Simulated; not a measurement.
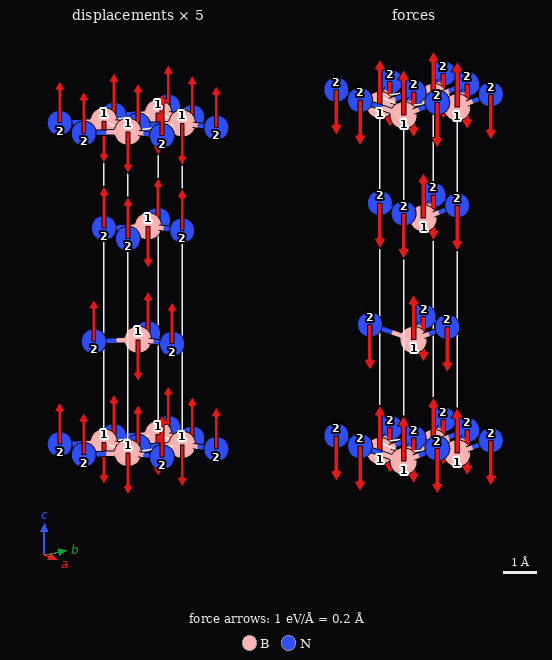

Left: a symmetric starting cell of BN, with red arrows for the displacements applied to it (without the part that the change of the cell carries along). Right: the displaced structure with the computed forces. Besides, the cell is strained by +7.7 % along c and −1.3 % across it (volume +4.9 %). Style: ball-and-stick. Shown: the conventional cell (3 times the calculation's cell), slightly off an axis. Lengths and directions refer to the drawn axes.

All numbers below come from DFT PBE, scalar-relativistic, plane waves, PAW. Set-up: plane-wave cutoff 420 eV; k-point mesh 12 × 12 × 12; occupations gaussian; smearing width 0.02 eV; no spin polarisation.

Where do the forces point?

Answer. Atoms are displaced by 0.27 Å relative to the cell: B1 0.27 Å along −c, N2 0.27 Å along +c. No relaxation follows. The starting cell wasn't computed here and needn't be at equilibrium, so the pressure needn't be due to the change alone. The pressure is −4.9 GPa (not all of it need come from the change, since the unchanged cell can be under pressure at this level too). The principal stresses (compression positive) are −39.1 GPa along c and 12.2 GPa across it. The largest forces, 7.3 eV/Å, act on B1 and N2; on N2 it points along −c. The forces point straight back along the displacements (cosine −1.00). Near-neighbour distances before and after: B–N 1.445 → 1.525 Å. The space group stays R3m (No. 160).

Time and hardware: the PBE single point behind this (2 atoms in its input) needed 4.7 s of wall time on one thread (processor not recorded). The program was a development build.
